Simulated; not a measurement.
Geometry relaxation, with input and output: Al$_{18}$N (part 2 of 2)

Continued. System: Al$_{18}$N (slab, 19 atoms in the cell). Method: DFT PBE, scalar-relativistic, plane waves, PAW, PAW set soft_1, no spin polarisation; cutoff 420 eV, 5×3×1 k-mesh, Gaussian smearing of 0.1 eV. The structure derives from a Materials Project entry. The input holds or restrains some coordinates.

Geometry of the input (Å; fractional positions):
```
5.7071  0.0000  0.0000
-1.4268  9.7015  0.0000
0.0000  0.0000  20.2904
Al 0.2662  0.0649  0.1971
Al 0.7662  0.0649  0.1971
Al 0.3355  0.3419  0.2462
Al 0.8355  0.3419  0.2462
Al 0.1493  0.5973  0.2560
Al 0.6493  0.5973  0.2560
Al 0.4632  0.8527  0.2658
Al 0.9632  0.8527  0.2658
Al 0.0320  0.1277  0.3154
Al 0.5320  0.1277  0.3154
Al 0.0998  0.4042  0.3708
Al 0.5998  0.4042  0.3708
Al 0.4144  0.6597  0.3785
Al 0.9144  0.6597  0.3785
Al 0.2263  0.9111  0.3874
Al 0.7263  0.9111  0.3874
Al 0.2962  0.1814  0.4332
Al 0.7962  0.1814  0.4332
N  0.2962  0.9314  0.4722
```

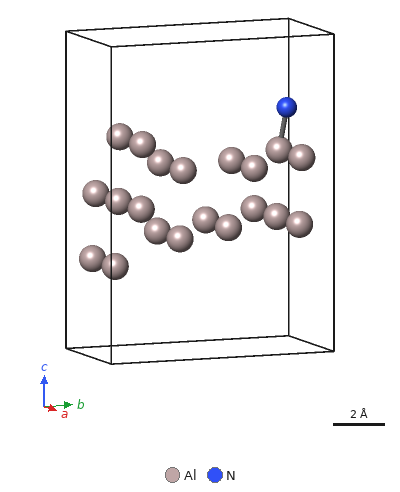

*The geometry at step 2 of the log (ball-and-stick view of the cell of the calculation, with the vacuum cut short, seen slightly off an axis).*

Log, continued
```
SCF iter   1: F=—  HF=-10050.659117 eV  |F-HF|=—  |Δ(HF+E_count)|=         —  Δρ=1.88e-6  dr2=6.91e-8  ethr=1.11e-10  p=-0.261 e·Å  D=-4.20e-2 V/Å  ΔV_dip=0.85 eV  dr2_dipole=2.57e-9  V_vac-E_F(+/−)=5.15/4.29 eV  ⟨swp⟩=1.0  Hψ=976  notcnv=0
efield: sawtooth ramp at fractional position 0.8147 (handed on by an earlier solve), width 0.0400; the density the first Hamiltonian is built on has a dipole p = -0.261 e·Å; the dipole correction subtracts the counter field D = -4.20e-2 V/Å, which shifts the + side's vacuum level by +0.85 eV against the − side's; the planar-averaged density in the ramp window peaks in size at 2.7e-7 e/Å³
preconditioner: auto → LDOS  [metal: Δε(μ)=0.016 eV  Ē_g=6.036 eV  σ=0.100 eV  W_gap=0.09  n_scr=94 (ndim 8)  ℏωp=8.5 eV  f_vac=0.571  D(μ)=9.31/eV (n_scr^D=28)  β→1.0]
SCF iter   2: F=-10050.659202 eV  HF=-10050.659202 eV  |F-HF|=9.72e-9  |Δ(HF+E_count)|=   8.53e-5  Δρ=1.42e-6  dr2=3.79e-8  ethr=1.11e-10  p=-0.261 e·Å  D=-4.20e-2 V/Å  ΔV_dip=0.85 eV  dr2_dipole=1.47e-9  V_vac-E_F(+/−)=5.15/4.29 eV  ⟨swp⟩=12.9  Hψ=3019  notcnv=0
SCF 4 converged in 2 iterations: F = -10050.659202 eV  dr2 = 3.79e-8
relax step   4: F+E_penalty+E_count = -10050.65920218 eV  Δ(F+E_penalty+E_count) = -2.874e-10 eV  max|allowed force component| = 7.677e-3 eV/Å  Δτ_max = 0.0000 Å  (2 SCF iters, accepted)
WARN: The output density's exchange-correlation potential varies sharply where the density is thin. Do not read a vacuum level from v_tot or v_xc, or from such a field of the output density. On a cell that repeats whose density bears no net charge and no dipole along the vacuum's axis use v_es (v_loc + v_h of the components); under efield.dipole_correction with no amplitude use v_es + v_field, which holds any external_charges[].barrier, or the levels of the report's work_function block, which leave it out; under a non-zero efield.amplitude the vacuum is tilted and has no level; on a cell that repeats and bears such a dipole with no correction it is tilted too, and efield.dipole_correction with no amplitude gives each side of its ramp a level where efield: is served; in a cell that repeats whose density bears a net charge (total_charge, or a fill off its count) it is curved and has none; of a slab under crystal.periodic whose density bears no net charge use v_es, which has a level on each side, short of where the two are joined; of another it falls or rises all the way out and has none; of a slab beside external_charges read slab_vacuum_level instead, which it has where they leave it neutral. The grid or the basis barely resolves most such structure, and the values can differ between equally converged runs; as a rule a tighter scf.convergence.dr2_threshold does not remove it. Where the density itself ripples (under the LDA too) a higher basis.ecutwfc lessens it. The files hold the spikes' plane waves up to the density's cutoff. Files: v_tot_of_output_density and the like, and their columns of v_z.tsv (output.write_potential); v_xc_of_output_density and the like, and their columns of v_comp_z.tsv (output.write_potential_components). Measured: with its Gaussian average of σ = 0.25 Å subtracted twice, the exchange-correlation potential is over 0.1 eV at 27 of the grid points where the equally averaged density (valence and model cores) is under 1e-3 e/Å³, and 0.178 eV at the most among them, at an averaged density of 6.4e-8 e/Å³. The input density's (outcome.potential() and, of a run that writes arrays, v_tot and v_xc) is over 0.1 eV, so measured, at 4 points of its own thin density, 0.157 eV at the most. See output.write_potential in the manual, Limitations
SCF converged after 2 iterations
Free energy (F): -10050.659202 eV
Harris-Foulkes:  -10050.659202 eV  (|F-HF|=9.72e-9)
Internal energy: -10050.612635 eV  (E = F + TS)
E sigma→0 (E₀):  -10050.635919 eV
Entropy (-TS):   -0.046567 eV (-2.451 meV/atom)
Fermi energy:    -1.231934 eV
Dipole field:    D = -0.042068 V/Å  (p = -0.261177 e·Å, saw-weighted, corrected)
Work function:   Φ+ = 5.1470 eV   Φ− = 4.2934 eV
Levels:          The Fermi level and band energies are counted from a zero that moves with the ramp; work functions are not
--- Per-component energies (eV) ---
  E_band       = -308.868506
  E_kinetic    = 491.841319
  E_local      = -9574.822869  (includes V_loc(G=0)·N_el)
  E_nonlocal   = 218.696800
  E_hartree    = 4603.419502
  E_xc         = -715.610322
  E_vxc        = -570.254940  (∫ρ·V_xc dr)
  E_paw        = -8574.871845  (= ΣΔE_a)
  E_vpaw       = -80.938682  (= ΣTr[D̂ρ^β])
  E_aug_tail   = 0.000738  (compensation charges beyond the density's cutoff)
  E_efield     = 0.005494  (sawtooth field / dipole correction)
  E_vefield    = -0.231804  (∫n·V_field dr)
  E_ewald      = 3500.728547
  E_smearing   = -0.046567  (= −TS)
  E_closure    = -0.000000  (closes the sum)
  Σ components = -10050.659202   (vs F -10050.659202, Δ=0.00e0)
--- Forces (eV/Å), atoms counted from 1 ---
  atom   1  Al     0.02032455     0.13570155    -0.02366591
  atom   2  Al     0.00660276     0.14665057     0.01382835
  atom   3  Al     0.02503338     0.08290422     0.04500169
  atom   4  Al    -0.02597772     0.03631570     0.02622397
  atom   5  Al    -0.08152577    -0.11089720    -0.02731541
  atom   6  Al     0.07980564    -0.10441076     0.01699825
  atom   7  Al    -0.01276989    -0.00880355    -0.05828048
  atom   8  Al     0.04954290    -0.04056543    -0.09355206
  atom   9  Al     0.04526299    -0.04911973     0.04065863
  atom  10  Al    -0.01366838    -0.00061509    -0.05655247
  atom  11  Al     0.01238386    -0.05846904     0.00091648
  atom  12  Al     0.01659018    -0.04795229     0.06555241
  atom  13  Al     0.04584702    -0.12998774     0.00385905
  atom  14  Al    -0.11043467    -0.11789939    -0.05521877
  atom  15  Al    -0.35700554    -0.28969152    -0.88313314
  atom  16  Al    -0.40420664    -0.01734200     0.37403966
  atom  17  Al     0.19640932    -1.21607615     0.59715749
  atom  18  Al     0.02513334     0.15956389     0.00582099
  atom  19  N      0.48264827     1.63069304     0.00767701
  max |Σ_I F_I| component: 1.57e-5 eV/Å
--- Band table (eV; the first three rows and the last of 8) ---
  k-point 0: bands = ["-13.8216", "-11.1097", "-9.6676", "-9.5066", "-8.7154", "-7.1160", "-6.9729", "-6.6910", "-6.5942", "-5.9476", "-5.7560", "-5.4459", "-5.0787", "-4.9462", "-4.5894", "-4.5100", "-4.4463", "-4.2398", "-3.6405", "-3.4661", "-3.3491", "-3.2667", "-2.7943", "-2.7313", "-2.3865", "-2.2626", "-2.1506", "-1.9772", "-1.9106", "-1.7963", "-1.4798", "-1.2467", "-0.6130", "-0.3939", "0.0550", "0.3073", "0.4800", "0.7311", "0.7731", "0.8518", "1.0406", "1.1098", "1.2784", "1.4904", "1.5434", "1.7865", "1.9401", "2.3726", "2.5091"]
  k-point 1: bands = ["-13.8212", "-10.9605", "-10.3984", "-8.7343", "-8.3612", "-7.6813", "-6.8835", "-6.7273", "-6.5145", "-6.1426", "-6.0515", "-5.4578", "-5.3220", "-4.9680", "-4.5867", "-4.4504", "-4.3183", "-3.8437", "-3.7472", "-3.5477", "-3.3010", "-3.0989", "-2.8222", "-2.6362", "-2.4864", "-2.2369", "-2.1128", "-1.8414", "-1.5789", "-1.3634", "-1.1198", "-0.9182", "-0.6597", "-0.4288", "-0.2647", "-0.2016", "-0.0300", "0.2022", "0.3603", "0.8792", "0.9746", "1.0749", "1.2603", "1.4661", "1.6234", "1.8792", "2.0864", "2.2376", "2.4252"]
  k-point 2: bands = ["-13.8144", "-10.9322", "-9.5732", "-9.2404", "-8.5638", "-8.2280", "-7.3031", "-7.0071", "-6.7183", "-6.1553", "-5.9668", "-5.3257", "-5.0712", "-4.7583", "-4.7112", "-4.5704", "-4.0841", "-3.8443", "-3.5274", "-3.3807", "-3.1159", "-3.0090", "-2.8464", "-2.6456", "-2.4571", "-2.2620", "-2.0764", "-1.8480", "-1.5407", "-1.4590", "-0.9903", "-0.8268", "-0.6273", "-0.3906", "-0.2324", "0.0901", "0.1693", "0.3224", "0.8582", "0.9365", "1.1208", "1.2522", "1.6272", "1.9273", "2.0043", "2.1477", "2.2555", "2.5491", "2.7197"]
  k-point 7: bands = ["-13.8027", "-10.3381", "-9.4948", "-9.2706", "-8.9952", "-8.1719", "-7.9474", "-7.1487", "-6.8327", "-6.3551", "-6.1065", "-5.9856", "-5.7957", "-5.5397", "-4.7104", "-4.2093", "-3.8887", "-3.5079", "-3.3852", "-3.1266", "-2.8218", "-2.6564", "-2.5663", "-2.2811", "-2.0281", "-1.5962", "-1.4677", "-1.2304", "-1.1608", "-1.0364", "-0.8082", "-0.6069", "-0.1320", "-0.0434", "0.1417", "0.2896", "0.4662", "0.5645", "0.7564", "0.8106", "1.0632", "1.3186", "1.3792", "1.6519", "1.7544", "1.8714", "2.2180", "2.3297", "2.4525"]
--- Relaxed structure (4 steps of the walk, 4 accepted, 0 SCFs on fresh bases) ---
  F+E_penalty+E_count = -10050.65920218 eV   max|allowed force component| = 7.677e-3 eV/Å
  atoms:
    - { symbol: Al, position: [0.2662216041, 0.0648864163, 0.1971378507] }
    - { symbol: Al, position: [0.7662216041, 0.0648864163, 0.1971378507] }
    - { symbol: Al, position: [0.3354806058, 0.3419224231, 0.24621123879999998] }
    - { symbol: Al, position: [0.8354806058, 0.3419224231, 0.24621123879999998] }
    - { symbol: Al, position: [0.1493324061, 0.5973296244, 0.2560259164] }
    - { symbol: Al, position: [0.6493324061000001, 0.5973296244, 0.2560259164] }
    - { symbol: Al, position: [0.4631842064000001, 0.8527368257999999, 0.2658405941] }
    - { symbol: Al, position: [0.9631842064, 0.8527368257999999, 0.2658405941] }
    - { symbol: Al, position: [0.031977207, 0.1277109165, 0.3154271774] }
    - { symbol: Al, position: [0.5319772069999998, 0.1277109165, 0.3154271774] }
    - { symbol: Al, position: [0.09979175820000002, 0.4042231291, 0.3707799915] }
    - { symbol: Al, position: [0.5997917582, 0.4042231291, 0.3707799915] }
    - { symbol: Al, position: [0.41440005179999995, 0.6596656508, 0.3785021759] }
    - { symbol: Al, position: [0.9144000518, 0.6596656508, 0.3785021759] }
    - { symbol: Al, position: [0.22630769050000002, 0.9110819252, 0.3874246333] }
    - { symbol: Al, position: [0.7263076905, 0.9110819252, 0.3874246333] }
    - { symbol: Al, position: [0.29624272100000004, 0.1814071991, 0.4332286793] }
    - { symbol: Al, position: [0.796242721, 0.1814071991, 0.4332286793] }
    - { symbol: N, position: [0.296242721, 0.9314071990999999, 0.4717530693420177] }
```

Trajectory as extended XYZ (Å, eV, eV/Å), 4 frames, from step=1 to step=4
```
19
Lattice="5.7071 0.0000 0.0000 -1.4268 9.7015 0.0000 0.0000 0.0000 20.2904" Properties=species:S:1:pos:R:3:forces:R:3 step=1 energy=-10050.65819
Al    1.4268    0.6295    4.0000    0.0216   0.1372  -0.0242
Al    4.2803    0.6295    4.0000    0.0047   0.1464   0.0140
Al    1.4268    3.3172    4.9957    0.0260   0.0809   0.0442
Al    4.2803    3.3172    4.9957   -0.0268   0.0360   0.0270
Al    0.0000    5.7950    5.1949   -0.0821  -0.1098  -0.0279
Al    2.8535    5.7950    5.1949    0.0804  -0.1037   0.0165
Al    1.4268    8.2728    5.3940   -0.0138  -0.0079  -0.0572
Al    4.2803    8.2728    5.3940    0.0500  -0.0409  -0.0937
Al    0.0003    1.2390    6.4001    0.0465  -0.0503   0.0412
Al    2.8538    1.2390    6.4001   -0.0152  -0.0034  -0.0556
Al   -0.0072    3.9216    7.5233    0.0132  -0.0586   0.0019
Al    2.8463    3.9216    7.5233    0.0161  -0.0485   0.0663
Al    1.4238    6.3997    7.6799    0.0446  -0.1291   0.0045
Al    4.2774    6.3997    7.6799   -0.1086  -0.1170  -0.0545
Al   -0.0083    8.8388    7.8610   -0.3111  -0.2663  -0.6803
Al    2.8452    8.8388    7.8610   -0.3996  -0.0172   0.3738
Al    1.4319    1.7599    8.7904    0.1965  -1.2110   0.6023
Al    4.2854    1.7599    8.7904    0.0230   0.1578   0.0065
N     0.3618    9.0360    9.5819    0.4342   1.6051  -0.2057
19
Lattice="5.7071 0.0000 0.0000 -1.4268 9.7015 0.0000 0.0000 0.0000 20.2904" Properties=species:S:1:pos:R:3:forces:R:3 step=2 energy=-10050.65892
Al    1.4268    0.6295    4.0000    0.0210   0.1365  -0.0241
Al    4.2803    0.6295    4.0000    0.0055   0.1464   0.0138
Al    1.4268    3.3172    4.9957    0.0255   0.0818   0.0445
Al    4.2803    3.3172    4.9957   -0.0265   0.0363   0.0266
Al    0.0000    5.7950    5.1949   -0.0820  -0.1103  -0.0277
Al    2.8535    5.7950    5.1949    0.0803  -0.1039   0.0167
Al    1.4268    8.2728    5.3940   -0.0133  -0.0083  -0.0575
Al    4.2803    8.2728    5.3940    0.0498  -0.0408  -0.0936
Al    0.0003    1.2390    6.4001    0.0459  -0.0498   0.0411
Al    2.8538    1.2390    6.4001   -0.0144  -0.0022  -0.0559
Al   -0.0072    3.9216    7.5233    0.0127  -0.0586   0.0015
Al    2.8463    3.9216    7.5233    0.0164  -0.0482   0.0660
Al    1.4238    6.3997    7.6799    0.0453  -0.1294   0.0043
Al    4.2774    6.3997    7.6799   -0.1095  -0.1175  -0.0549
Al   -0.0083    8.8388    7.8610   -0.3308  -0.2764  -0.7678
Al    2.8452    8.8388    7.8610   -0.4018  -0.0173   0.3738
Al    1.4319    1.7599    8.7904    0.1965  -1.2136   0.6001
Al    4.2854    1.7599    8.7904    0.0240   0.1586   0.0062
N     0.3618    9.0360    9.5775    0.4552   1.6166  -0.1132
19
Lattice="5.7071 0.0000 0.0000 -1.4268 9.7015 0.0000 0.0000 0.0000 20.2904" Properties=species:S:1:pos:R:3:forces:R:3 step=3 energy=-10050.65920
Al    1.4268    0.6295    4.0000    0.0203   0.1357  -0.0237
Al    4.2803    0.6295    4.0000    0.0066   0.1467   0.0138
Al    1.4268    3.3172    4.9957    0.0250   0.0829   0.0450
Al    4.2803    3.3172    4.9957   -0.0260   0.0363   0.0262
Al    0.0000    5.7950    5.1949   -0.0815  -0.1109  -0.0273
Al    2.8535    5.7950    5.1949    0.0798  -0.1044   0.0170
Al    1.4268    8.2728    5.3940   -0.0128  -0.0088  -0.0583
Al    4.2803    8.2728    5.3940    0.0495  -0.0406  -0.0935
Al    0.0003    1.2390    6.4001    0.0452  -0.0491   0.0406
Al    2.8538    1.2390    6.4001   -0.0137  -0.0006  -0.0566
Al   -0.0072    3.9216    7.5233    0.0124  -0.0585   0.0009
Al    2.8463    3.9216    7.5233    0.0166  -0.0480   0.0655
Al    1.4238    6.3997    7.6799    0.0459  -0.1300   0.0039
Al    4.2774    6.3997    7.6799   -0.1105  -0.1179  -0.0552
Al   -0.0083    8.8388    7.8610   -0.3571  -0.2897  -0.8835
Al    2.8452    8.8388    7.8610   -0.4042  -0.0174   0.3740
Al    1.4319    1.7599    8.7904    0.1964  -1.2161   0.5971
Al    4.2854    1.7599    8.7904    0.0251   0.1595   0.0058
N     0.3618    9.0360    9.5720    0.4827   1.6307   0.0081
19
Lattice="5.7071 0.0000 0.0000 -1.4268 9.7015 0.0000 0.0000 0.0000 20.2904" Properties=species:S:1:pos:R:3:forces:R:3 step=4 energy=-10050.65920
Al    1.4268    0.6295    4.0000    0.0203   0.1357  -0.0237
Al    4.2803    0.6295    4.0000    0.0066   0.1467   0.0138
Al    1.4268    3.3172    4.9957    0.0250   0.0829   0.0450
Al    4.2803    3.3172    4.9957   -0.0260   0.0363   0.0262
Al    0.0000    5.7950    5.1949   -0.0815  -0.1109  -0.0273
Al    2.8535    5.7950    5.1949    0.0798  -0.1044   0.0170
Al    1.4268    8.2728    5.3940   -0.0128  -0.0088  -0.0583
Al    4.2803    8.2728    5.3940    0.0495  -0.0406  -0.0936
Al    0.0003    1.2390    6.4001    0.0453  -0.0491   0.0407
Al    2.8538    1.2390    6.4001   -0.0137  -0.0006  -0.0566
Al   -0.0072    3.9216    7.5233    0.0124  -0.0585   0.0009
Al    2.8463    3.9216    7.5233    0.0166  -0.0480   0.0656
Al    1.4238    6.3997    7.6799    0.0458  -0.1300   0.0039
Al    4.2774    6.3997    7.6799   -0.1104  -0.1179  -0.0552
Al   -0.0083    8.8388    7.8610   -0.3570  -0.2897  -0.8831
Al    2.8452    8.8388    7.8610   -0.4042  -0.0173   0.3740
Al    1.4319    1.7599    8.7904    0.1964  -1.2161   0.5972
Al    4.2854    1.7599    8.7904    0.0251   0.1596   0.0058
N     0.3618    9.0360    9.5720    0.4826   1.6307   0.0077
```

Key numbers

```tsv
quantity	value
outcome	converged under the restraints of the input
electrons treated	59
free energy	−10050.6592 eV
work function, top face	5.15 eV
work function, bottom face	4.29 eV
Fermi energy	−1.232 eV
gap on the k-point mesh	none (metallic)
final volume	1123.42 Å³
work function (upper face)	5.15 eV
largest force (length of the vector) at the end, held atoms and coordinates included	1.701 eV/Å
hardware	2 threads of Arm Neoverse N1, 98 GiB of memory available, shared host
wall time	3.2 min (CPU time 6.1 min)
peak memory	1.3 GiB
```

Warnings of the run: the exchange-correlation potential is rough where the density is thin. The cell holds an odd number of electrons but the run has no spin polarisation.
